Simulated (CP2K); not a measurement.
## A series of single points on TiRh

System: TiRh (P4/mmm, 2 atoms in the cell).
Method: Kohn-Sham DFT of a periodic cell, PBEsol, GTH-PBE with UZH-TZVP basis, no spin polarisation (CP2K 2026.2).

The 6 runs differ only in the geometry, by an even scaling of the cell at fixed fractional positions. The structure derives from an entry of the Crystallography Open Database.

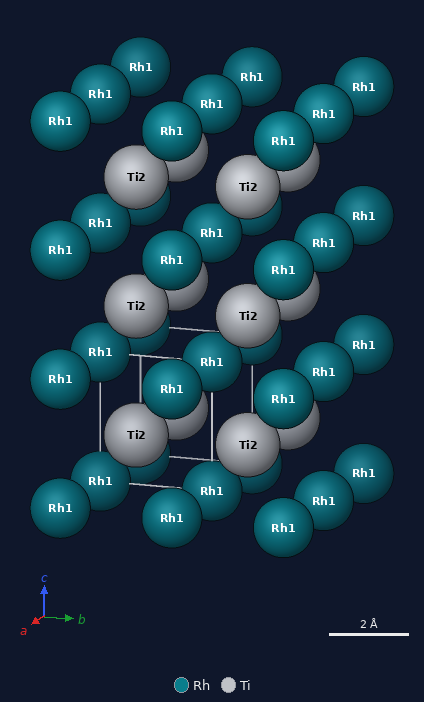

Figure 1. The structure of run 4 (spheres-only view of the cell of the calculation, repeated 2 × 2 × 3, seen slightly off an axis; atoms are numbered from 1 in the order of the input). An atom can appear more than once, as a periodic image.

**Input of run 4**
```
&GLOBAL
  PROJECT tirh_eos
  RUN_TYPE ENERGY_FORCE
  PRINT_LEVEL LOW
&END GLOBAL
&FORCE_EVAL
  METHOD QS
  STRESS_TENSOR ANALYTICAL
  &DFT
    BASIS_SET_FILE_NAME BASIS_MOLOPT_UZH
    POTENTIAL_FILE_NAME POTENTIAL_UZH
    WFN_RESTART_FILE_NAME previous-RESTART.kp
    &MGRID
      CUTOFF 450
      REL_CUTOFF 60
      NGRIDS 5
    &END MGRID
    &QS
      METHOD GPW
      EPS_DEFAULT 1.0E-10
    &END QS
    &KPOINTS
      SCHEME MONKHORST-PACK 9 9 8
      GAMMA_CENTERED T
      SYMMETRY T
      SYMMETRY_BACKEND SPGLIB
    &END KPOINTS
    &SCF
      SCF_GUESS RESTART
      EPS_SCF 1.0E-6
      MAX_SCF 100
      ADDED_MOS 16
      CHOLESKY OFF
      EPS_EIGVAL 1.0E-7
      &DIAGONALIZATION ON
        ALGORITHM STANDARD
      &END DIAGONALIZATION
      &MIXING ON
        METHOD BROYDEN_MIXING
        ALPHA 0.4
        BETA 1.5
        NBUFFER 8
      &END MIXING
      &SMEAR ON
        METHOD FERMI_DIRAC
        ELECTRONIC_TEMPERATURE [K] 580.226
      &END SMEAR
    &END SCF
    &XC
      &XC_FUNCTIONAL
        &GGA_X_PBE_SOL
        &END GGA_X_PBE_SOL
        &GGA_C_PBE_SOL
        &END GGA_C_PBE_SOL
      &END XC_FUNCTIONAL
    &END XC
    &PRINT
      &KPOINTS ON
      &END KPOINTS
      &MULLIKEN ON
      &END MULLIKEN
      &MO ON
        ENERGIES T
        OCCUPATION_NUMBERS T
        &EACH
          QS_SCF 0
        &END EACH
        ADD_LAST NUMERIC
      &END MO
    &END PRINT
  &END DFT
  &SUBSYS
    &CELL
      A 3.0077886562 0.0000000000 0.0000000000
      B 0.0000000000 3.0077886562 0.0000000000
      C 0.0000000000 0.0000000000 3.3721860770
      PERIODIC XYZ
    &END CELL
    &COORD
      SCALED
      Rh  0.0000000000 0.0000000000 0.0000000000
      Ti  0.5000000000 0.5000000000 0.5000000000
    &END COORD
    &KIND Rh
      BASIS_SET TZVP-MOLOPT-PBE-GTH-q17
      POTENTIAL GTH-PBE-q17
    &END KIND
    &KIND Ti
      BASIS_SET TZVP-MOLOPT-PBE-GTH-q12
      POTENTIAL GTH-PBE-q12
    &END KIND
    &PRINT
      &ATOMIC_COORDINATES ON
      &END ATOMIC_COORDINATES
      &CELL ON
      &END CELL
    &END PRINT
  &END SUBSYS
  &PRINT
    &FORCES ON
    &END FORCES
    &STRESS_TENSOR ON
    &END STRESS_TENSOR
  &END PRINT
&END FORCE_EVAL
```

Command:
```bash
OMP_NUM_THREADS=1 cp2k.psmp -i tirh_eos.inp -o tirh_eos.out
```

Run 5 differs from it as follows:
```diff
-      A 3.0077886562 0.0000000000 0.0000000000
-      B 0.0000000000 3.0077886562 0.0000000000
-      C 0.0000000000 0.0000000000 3.3721860770
+      A 3.0273202986 0.0000000000 0.0000000000
+      B 0.0000000000 3.0273202986 0.0000000000
+      C 0.0000000000 0.0000000000 3.3940840028
```

**Results, with one run withheld**

| run | volume per atom (Å³) | free energy per atom, from the lowest run given (meV) | pressure (GPa) |
| --- | --- | --- | --- |
| 1 | 14.057 | 9.68 | 7.41 |
| 2 | 14.356 | 0.51 | 2.51 |
| 3 | 14.656 | 0.00 | −1.88 |
| 4 | 15.254 | 21.41 | −9.31 |
| 5 | 15.553 | ? | ? |
| 6 | 15.852 | 67.67 | −15.24 |

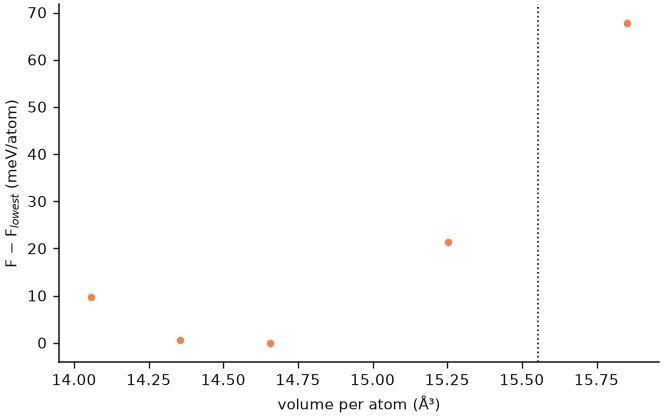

Figure 2. Free energy per atom of the runs given; the dotted line marks run 5.

What should run 5 give?

A cubic polynomial in V^(−2/3) (the Birch–Murnaghan form), fitted to the 5 runs given, misses them by under 0.01 meV per atom. With x = V^(−2/3) − 0.16580 Å⁻², it reads F = 2.877 − 3336.3 x + 7.5741e+05 x² + 9.4675e+05 x³ (meV per atom). At run 5 it gives 41.77 meV per atom, and the run itself gives 41.78. The slope of the fit gives a pressure −dF/dV of −12.45 GPa there, and the run prints −12.45 GPa. The fit has its minimum at 14.523 Å³ per atom, where V d²F/dV² gives 211 GPa. Cell shape and fractional positions are held, so this is the stiffness under even scaling; the relaxed bulk modulus wasn't computed.

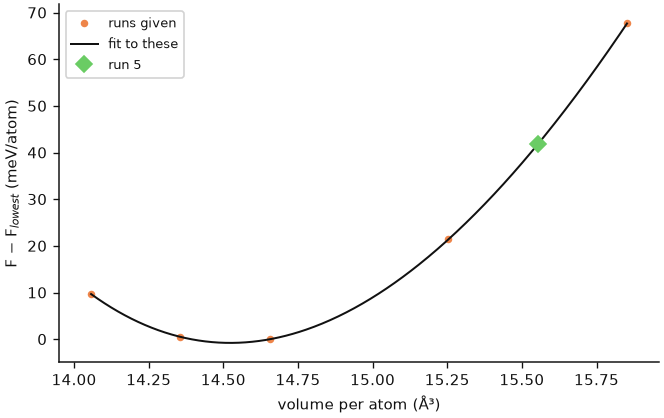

Figure 3. The fit and the withheld run.

**Some lines of the output (run 5)**
```
[...]
 CELL| Volume [angstrom^3]:                                            31.105654
 CELL_REF| Volume [angstrom^3]:                                        31.105654
                        Smear method:                                FERMI_DIRAC
  Step     Update method      Time    Convergence         Total energy    Change
  Fermi energy:                                                 0.51593052690789
  Total energy:                                              -167.44919755100176
  Total energy (extrapolated to T->0):                       -167.44880599072584
 MO| E(Fermi):            0.515931 a.u.         14.039184 eV
```

Run times: 6 timed runs behind this (PBEsol single point; inputs of 2 atoms) needed 1.7 to 2 min of wall time each (median 1.9 min), on one thread of Intel Xeon Platinum 8488C (Sapphire Rapids). The hosts were shared with other jobs.
